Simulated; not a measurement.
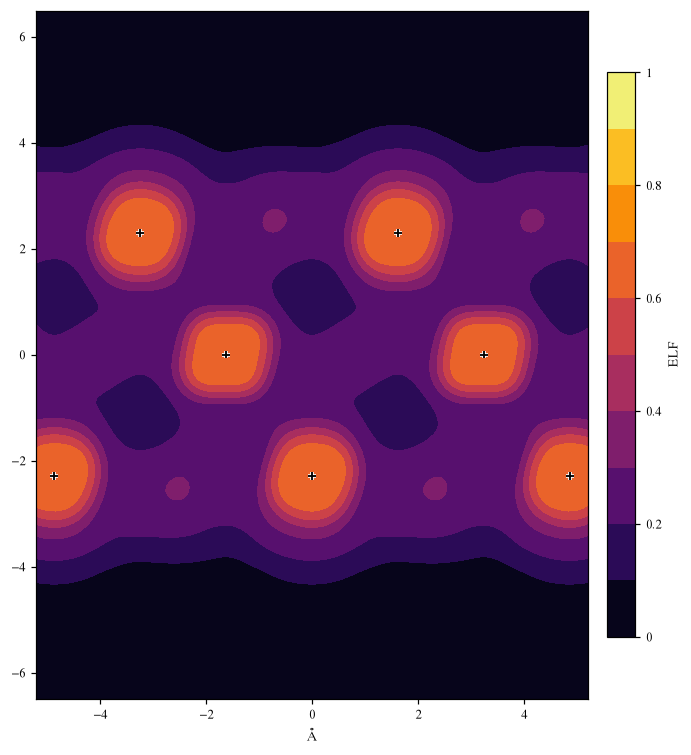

The ELF on a plane through atoms (crosses mark nuclei in the plane).

These are results of DFT PBE, scalar-relativistic, plane waves, PAW, not measurements.

Candidates:
A. Pt (slab), a = 2.81 Å, b = 2.81 Å, c = 19.58 Å, α = 90.00°, β = 90.00°, γ = 120.00°. 
B. Bi$_{2}$TeI (slab), a = 4.43 Å, b = 4.43 Å, c = 50.48 Å, α = 90.00°, β = 90.00°, γ = 120.00°. 
C. ZnF$_{2}$, a = 4.80 Å, b = 4.80 Å, c = 3.18 Å, α = 90.00°, β = 90.00°, γ = 90.00°. Space group P4₂/mnm; a generated structure, not necessarily the stable one.

Q: Which system is this?

A: Candidate A: Pt on the (110) plane of the calculation cell, a cut from vacuum to vacuum, which holds Pt. Pt–Pt (2.81 Å): the ELF is about 0.25 at the midpoint (no shared electron pair shows on this line).

Run times: 3 timed runs behind this (inputs of 3 to 16 atoms) needed 10 s to 3.7 min of wall time each, on 1 to 2 threads of Arm Neoverse V2. The hosts were shared, and the program was a development build.
